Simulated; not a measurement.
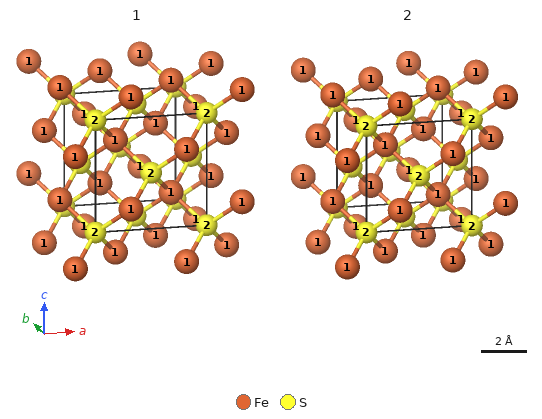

Two geometries of crystalline FeS (a generated structure, set up in F-43m), drawn at one scale. One is the start of a relaxation, the other its converged end. Style: ball-and-stick. Shown: the conventional cell (4 times the calculation's cell), slightly off an axis. Lengths and directions refer to the drawn axes.

Level of theory: DFT PBE, scalar-relativistic, plane waves, PAW. Set-up: plane-wave cutoff 420 eV; k-point mesh 14 × 14 × 14; occupations gaussian; smearing width 0.1 eV; collinear spin; cell and atoms relaxed; force threshold 0.01 eV/Å; at most 60 steps.

Which of the two is the end point?

Answer. Structure 2 is the relaxed one. Case: Cu → Fe on all its sites, cell and atoms relaxed. No atom moves by more than 0.005 Å relative to the cell. The volume changes by −14.7 %, with a = b = c 5.214 → 4.945 Å (−5.2 %). Near-neighbour distances that change, for instance: Fe1–S2 2.258 → 2.141 Å. The space group stays F-43m (No. 216). Over 5 accepted moves (6 points after the start) the energy falls by 132 meV per atom. All forces vanish by symmetry, so only the cell relaxes. Pressure: −2.84 GPa at the start and 0.00 GPa at the end. At 1 point the geometry stayed and the basis and grid were re-selected for the new cell (energy shift of 0.6 meV per atom at most each time).

Run time: the PBE cell relaxation behind this (2 atoms in its input) took 87 s (wall time) on one thread (processor not recorded). Command: `dft run input.yaml --threads 1 --pin off --max-ram 1331MiB --backend cpu --events-out ev --progress --plain --runs-dir out`. The program was a development build.
